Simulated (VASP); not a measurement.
**Band-structure calculation, with input and output: MoS2 (part 1 of 2)**

- system: MoS2 (Pm, 3 atoms in the cell)
- method: DFT, PBE, plane waves, PAW (VASP 6.6.1)

The structure derives from a Materials Project entry. The geometry comes from this level: r2scan-rvv10 (a point of a series of strains). It belongs to a series of runs on one base structure; here: shear_xy strain +1.9%.

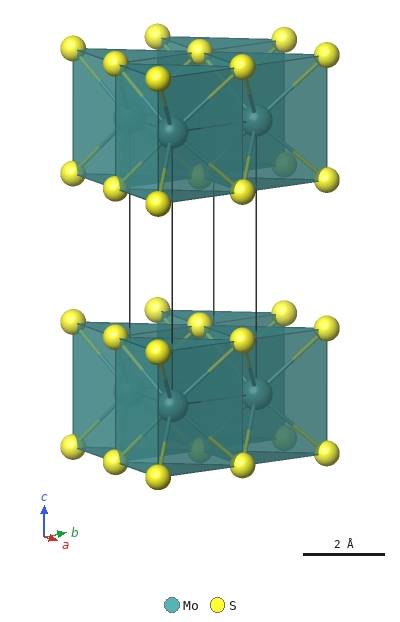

The input geometry (polyhedral view of the cell of the calculation, seen slightly off an axis; polyhedra are completed across the faces of the cell).

### Key numbers

| quantity | value |
| --- | --- |
| outcome | converged |
| space group (tolerance 0.01 Å) | Pm (6) |
| electrons treated | 26 |
| free energy | −21.8237 eV |
| Fermi energy | 6.468 eV |
| band gap | 1.28 eV |
| pressure | 2.02 GPa |
| largest force (length of the vector) | 0.124 eV/Å |
| hardware | 1 CPU thread, shared host |

### INCAR
```
ENCUT = 520.000000
SIGMA = 0.020000
EDIFF = 1.00e-07
GGA = PE
PREC = Accurate
IBRION = -1
ISIF = 2
ISMEAR = -1
NBANDS = 20
NELM = 120
NSW = 0
LASPH = .TRUE.
LCHARG = .TRUE.
LELF = .TRUE.
LWAVE = .FALSE.
LREAL = .FALSE.
```

### KPOINTS
```
KPOINTS created by Atomic Simulation Environment
0
Gamma
12 12 4
0 0 0
```

### KPOINTS_OPT
```
special points
7
Reciprocal
0.0000000000 0.0000000000 0.0000000000 1
0.5000000000 0.0000000000 0.0000000000 1
0.3333333333 0.3333333333 0.0000000000 1
0.0000000000 0.0000000000 0.5000000000 1
0.5000000000 0.0000000000 0.5000000000 1
0.3333333333 0.3333333333 0.5000000000 1
0.3333330000 0.3281250000 0.0000000000 1
```

### POSCAR
```
Mo S
 1.0000000000000000
     3.1709589631999999    0.0304412060000000    0.0000000000000000
    -1.5591166238000000    2.7309104134000002    0.0000000000000000
     0.0000000000000000    0.0000000000000000    6.8100136477000000
 Mo  S
   1   2
Cartesian
 -0.0037158298389173  0.0001232775071214  0.0000000000000000
  0.0194331532951229  1.8306923722697879  1.5562426751955727
  0.0194331532951229  1.8306923722697879  5.2537709725044266
```

Launched with:
```bash
mpirun -np 1 vasp_std
```

### OSZICAR
```
N       E                     dE             d eps       ncg     rms          rms(c)
DAV:   1     0.186637793639E+03    0.18664E+03   -0.13328E+04  8928   0.122E+03
DAV:   2    -0.155402018557E+02   -0.20218E+03   -0.19682E+03 10884   0.313E+02
DAV:   3    -0.232131576508E+02   -0.76730E+01   -0.76025E+01 11060   0.573E+01
DAV:   4    -0.233121245647E+02   -0.98967E-01   -0.98917E-01 11148   0.684E+00
DAV:   5    -0.233137962941E+02   -0.16717E-02   -0.16717E-02 11244   0.850E-01    0.242E+01
DAV:   6    -0.222158921224E+02    0.10979E+01   -0.10728E+01  9632   0.197E+01    0.893E+00
DAV:   7    -0.219320534829E+02    0.28384E+00   -0.39892E+00  9172   0.114E+01    0.590E+00
DAV:   8    -0.218234842060E+02    0.10857E+00   -0.55490E-01 10080   0.458E+00    0.167E+00
DAV:   9    -0.218246021522E+02   -0.11179E-02   -0.23615E-02 10340   0.937E-01    0.628E-01
DAV:  10    -0.218236047202E+02    0.99743E-03   -0.91725E-03 10116   0.638E-01    0.117E-01
DAV:  11    -0.218236696293E+02   -0.64909E-04   -0.59715E-04 10376   0.169E-01    0.659E-02
DAV:  12    -0.218236722671E+02   -0.26378E-05   -0.71146E-05 10380   0.529E-02    0.233E-02
DAV:  13    -0.218237092846E+02   -0.37017E-04   -0.53356E-05  9636   0.385E-02    0.172E-02
DAV:  14    -0.218237106049E+02   -0.13203E-05   -0.33949E-06 11984   0.110E-02    0.733E-03
DAV:  15    -0.218237111334E+02   -0.52855E-06   -0.91900E-07  9824   0.608E-03    0.339E-03
DAV:  16    -0.218237111398E+02   -0.63719E-08   -0.21545E-07  9304   0.310E-03
   1 F= -.21823711E+02 E0= -.21823711E+02  d E =-.282564E-12
       N       E                     dE             ncg
DAV:   1     0.690864107526E+04   -0.62017E+04      296
DAV:   2     0.559154578288E+04   -0.13171E+04      336
DAV:   3     0.554111795129E+04   -0.50428E+02      356
DAV:   4     0.554040671827E+04   -0.71123E+00      332
DAV:   5     0.554039439005E+04   -0.12328E-01      332
DAV:   6     0.554039405028E+04   -0.33977E-03      356
DAV:   7     0.554039404024E+04   -0.10038E-04      336
DAV:   8     0.554039403984E+04   -0.39490E-06      324
DAV:   9     0.554039403982E+04   -0.18913E-07      228
```

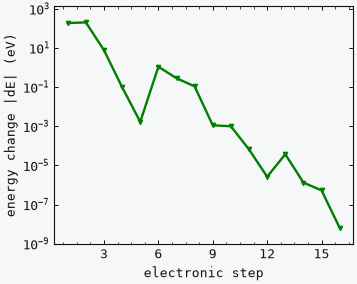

Convergence of the self-consistent field: energy change |dE| against the electronic step. It takes 16 electronic steps. The density is held fixed in the first few steps, and dE rises again when its update begins.

### Parts of OUTCAR
```
k-points           NKPTS =    222   k-points in BZ     NKDIM =    222   number of bands    NBANDS=     20

   NELECT =      26.0000    total number of electrons

   dimension x,y,z NGX =    24 NGY =   24 NGZ =   54
   dimension x,y,z NGXF=    48 NGYF=   48 NGZF=  108

  energy-cutoff  :      520.00
  volume of cell :       59.30
      direct lattice vectors                 reciprocal lattice vectors
     3.170958963  0.030441206  0.000000000     0.313643004  0.179063370  0.000000000
    -1.559116624  2.730910413  0.000000000    -0.003496150  0.364182249  0.000000000
     0.000000000  0.000000000  6.810013648     0.000000000  0.000000000  0.146842584

 k-points in reciprocal lattice and weights: KPOINTS created by Atomic Simulation Env
   0.00000000  0.00000000  0.00000000       0.002
   0.08333333  0.00000000  0.00000000       0.003
   0.16666667  0.00000000  0.00000000       0.003
   0.25000000 -0.00000000  0.00000000       0.003
   0.33333333  0.00000000  0.00000000       0.003
   0.41666667 -0.00000000  0.00000000       0.003
   0.50000000 -0.00000000  0.00000000       0.002
   0.00000000  0.08333333  0.00000000       0.003
   0.08333333  0.08333333  0.00000000       0.003
   0.16666667  0.08333333  0.00000000       0.003
   0.25000000  0.08333333  0.00000000       0.003
   0.33333333  0.08333333  0.00000000       0.003
   0.41666667  0.08333333  0.00000000       0.003
   0.50000000  0.08333333  0.00000000       0.003
  -0.41666667  0.08333333  0.00000000       0.003
  -0.33333333  0.08333333  0.00000000       0.003
  -0.25000000  0.08333333  0.00000000       0.003
  -0.16666667  0.08333333  0.00000000       0.003
  -0.08333333  0.08333333  0.00000000       0.003
   0.00000000  0.16666667  0.00000000       0.003
   0.08333333  0.16666667  0.00000000       0.003
   0.16666667  0.16666667  0.00000000       0.003
   0.25000000  0.16666667  0.00000000       0.003
   0.33333333  0.16666667  0.00000000       0.003
   0.41666667  0.16666667  0.00000000       0.003
   0.50000000  0.16666667  0.00000000       0.003
  -0.41666667  0.16666667  0.00000000       0.003
  -0.33333333  0.16666667  0.00000000       0.003
  -0.25000000  0.16666667  0.00000000       0.003
  -0.16666667  0.16666667  0.00000000       0.003
  -0.08333333  0.16666667  0.00000000       0.003
   0.00000000  0.25000000  0.00000000       0.003
   0.08333333  0.25000000  0.00000000       0.003
   0.16666667  0.25000000  0.00000000       0.003
   0.25000000  0.25000000  0.00000000       0.003
   0.33333333  0.25000000  0.00000000       0.003
   0.41666667  0.25000000  0.00000000       0.003
   0.50000000  0.25000000  0.00000000       0.003
  -0.41666667  0.25000000  0.00000000       0.003
  -0.33333333  0.25000000  0.00000000       0.003
  -0.25000000  0.25000000  0.00000000       0.003
  -0.16666667  0.25000000  0.00000000       0.003
  -0.08333333  0.25000000  0.00000000       0.003
   0.00000000  0.33333333  0.00000000       0.003
   0.08333333  0.33333333  0.00000000       0.003
   0.16666667  0.33333333  0.00000000       0.003
   0.25000000  0.33333333  0.00000000       0.003
   0.33333333  0.33333333  0.00000000       0.003
   0.41666667  0.33333333  0.00000000       0.003
   0.50000000  0.33333333  0.00000000       0.003
  -0.41666667  0.33333333  0.00000000       0.003
  -0.33333333  0.33333333  0.00000000       0.003
  -0.25000000  0.33333333  0.00000000       0.003
  -0.16666667  0.33333333  0.00000000       0.003
  -0.08333333  0.33333333  0.00000000       0.003
   0.00000000  0.41666667  0.00000000       0.003
   0.08333333  0.41666667  0.00000000       0.003
   0.16666667  0.41666667  0.00000000       0.003
   0.25000000  0.41666667  0.00000000       0.003
   0.33333333  0.41666667  0.00000000       0.003
   0.41666667  0.41666667  0.00000000       0.003
   0.50000000  0.41666667  0.00000000       0.003
  -0.41666667  0.41666667  0.00000000       0.003
  -0.33333333  0.41666667  0.00000000       0.003
  -0.25000000  0.41666667  0.00000000       0.003
  -0.16666667  0.41666667  0.00000000       0.003
  -0.08333333  0.41666667  0.00000000       0.003
   0.00000000  0.50000000  0.00000000       0.002
   0.08333333  0.50000000  0.00000000       0.003
   0.16666667  0.50000000  0.00000000       0.003
   0.25000000  0.50000000  0.00000000       0.003
   0.33333333  0.50000000  0.00000000       0.003
   0.41666667  0.50000000  0.00000000       0.003
   0.50000000  0.50000000  0.00000000       0.002
   0.00000000  0.00000000  0.25000000       0.003
   0.08333333  0.00000000  0.25000000       0.007
   0.16666667  0.00000000  0.25000000       0.007
   0.25000000 -0.00000000  0.25000000       0.007
   0.33333333  0.00000000  0.25000000       0.007
   0.41666667 -0.00000000  0.25000000       0.007
   0.50000000 -0.00000000  0.25000000       0.003
   0.00000000  0.08333333  0.25000000       0.007
   0.08333333  0.08333333  0.25000000       0.007
   0.16666667  0.08333333  0.25000000       0.007
   0.25000000  0.08333333  0.25000000       0.007
   0.33333333  0.08333333  0.25000000       0.007
   0.41666667  0.08333333  0.25000000       0.007
   0.50000000  0.08333333  0.25000000       0.007
  -0.41666667  0.08333333  0.25000000       0.007
  -0.33333333  0.08333333  0.25000000       0.007
  -0.25000000  0.08333333  0.25000000       0.007
  -0.16666667  0.08333333  0.25000000       0.007
  -0.08333333  0.08333333  0.25000000       0.007
   0.00000000  0.16666667  0.25000000       0.007
   0.08333333  0.16666667  0.25000000       0.007
   0.16666667  0.16666667  0.25000000       0.007
   0.25000000  0.16666667  0.25000000       0.007
   0.33333333  0.16666667  0.25000000       0.007
   0.41666667  0.16666667  0.25000000       0.007
   0.50000000  0.16666667  0.25000000       0.007
  -0.41666667  0.16666667  0.25000000       0.007
  -0.33333333  0.16666667  0.25000000       0.007
  -0.25000000  0.16666667  0.25000000       0.007
  -0.16666667  0.16666667  0.25000000       0.007
  -0.08333333  0.16666667  0.25000000       0.007
   0.00000000  0.25000000  0.25000000       0.007
   0.08333333  0.25000000  0.25000000       0.007
   0.16666667  0.25000000  0.25000000       0.007
   0.25000000  0.25000000  0.25000000       0.007
   0.33333333  0.25000000  0.25000000       0.007
   0.41666667  0.25000000  0.25000000       0.007
   0.50000000  0.25000000  0.25000000       0.007
  -0.41666667  0.25000000  0.25000000       0.007
  -0.33333333  0.25000000  0.25000000       0.007
  -0.25000000  0.25000000  0.25000000       0.007
  -0.16666667  0.25000000  0.25000000       0.007
  -0.08333333  0.25000000  0.25000000       0.007
   0.00000000  0.33333333  0.25000000       0.007
   0.08333333  0.33333333  0.25000000       0.007
   0.16666667  0.33333333  0.25000000       0.007
   0.25000000  0.33333333  0.25000000       0.007
   0.33333333  0.33333333  0.25000000       0.007
   0.41666667  0.33333333  0.25000000       0.007
   0.50000000  0.33333333  0.25000000       0.007
  -0.41666667  0.33333333  0.25000000       0.007
  -0.33333333  0.33333333  0.25000000       0.007
  -0.25000000  0.33333333  0.25000000       0.007
  -0.16666667  0.33333333  0.25000000       0.007
  -0.08333333  0.33333333  0.25000000       0.007
   0.00000000  0.41666667  0.25000000       0.007
   0.08333333  0.41666667  0.25000000       0.007
   0.16666667  0.41666667  0.25000000       0.007
   0.25000000  0.41666667  0.25000000       0.007
   0.33333333  0.41666667  0.25000000       0.007
   0.41666667  0.41666667  0.25000000       0.007
   0.50000000  0.41666667  0.25000000       0.007
  -0.41666667  0.41666667  0.25000000       0.007
  -0.33333333  0.41666667  0.25000000       0.007
  -0.25000000  0.41666667  0.25000000       0.007
  -0.16666667  0.41666667  0.25000000       0.007
  -0.08333333  0.41666667  0.25000000       0.007
   0.00000000  0.50000000  0.25000000       0.003
   0.08333333  0.50000000  0.25000000       0.007
   0.16666667  0.50000000  0.25000000       0.007
   0.25000000  0.50000000  0.25000000       0.007
   0.33333333  0.50000000  0.25000000       0.007
   0.41666667  0.50000000  0.25000000       0.007
   0.50000000  0.50000000  0.25000000       0.003
   0.00000000  0.00000000  0.50000000       0.002
   0.08333333  0.00000000  0.50000000       0.003
   0.16666667  0.00000000  0.50000000       0.003
   0.25000000 -0.00000000  0.50000000       0.003
   0.33333333  0.00000000  0.50000000       0.003
   0.41666667 -0.00000000  0.50000000       0.003
   0.50000000 -0.00000000  0.50000000       0.002
   0.00000000  0.08333333  0.50000000       0.003
   0.08333333  0.08333333  0.50000000       0.003
   0.16666667  0.08333333  0.50000000       0.003
   0.25000000  0.08333333  0.50000000       0.003
   0.33333333  0.08333333  0.50000000       0.003
   0.41666667  0.08333333  0.50000000       0.003
   0.50000000  0.08333333  0.50000000       0.003
  -0.41666667  0.08333333  0.50000000       0.003
```

Hardware used: one MPI rank of Intel Xeon Platinum 8488C.
